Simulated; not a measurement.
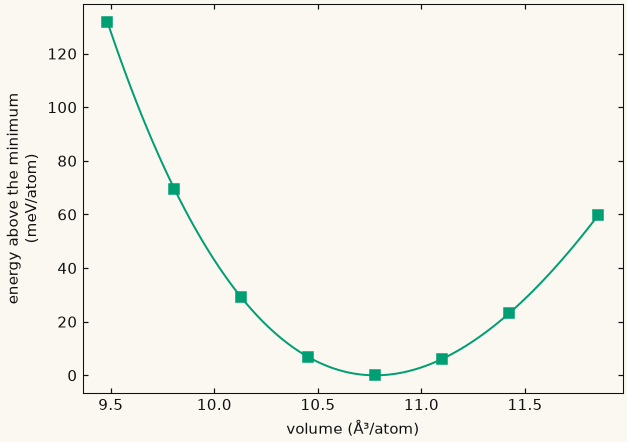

The plot gives the computed energy above the minimum against volume.

How it was computed, with an electronic-structure code: third-order Birch-Murnaghan fit to density functional energies at scaled volumes of the given relaxed cell, shape and atoms relaxed at each volume (as far as symmetry leaves them free); energies count from the fitted minimum; plane waves with PAW datasets, Γ-centred k mesh. Level: PBE, no spin polarisation.

### For which of these solids was it computed?
A. SiNi₃, Pm-3m (No. 221)
B. Ti₃Sn, Cmcm (No. 63)
C. AlCu₃, Fm-3m (No. 225)

A, SiNi₃: energy above the minimum from 0.0 meV/atom to 131.9 meV/atom, V0 10.78 Å³/atom, B0 213 GPa. The others give: AlCu₃, energy above the minimum from 0.0 meV/atom to 95.3 meV/atom, V0 12.54 Å³/atom, B0 133 GPa; Ti₃Sn, energy above the minimum from 0.0 meV/atom to 116.1 meV/atom, V0 18.02 Å³/atom, B0 116 GPa.

For SiNi₃, limits of the calculation: no spin polarisation, a magnetic state may lie lower.

Run times: 24 of the runs behind this (inputs of 4 to 8 atoms) took 2.7 s to 2.1 min of wall time each (median 7.1 s), on 1 to 2 threads of various Arm Neoverse and Intel Xeon processors. The hosts were shared, and the program was a development build.
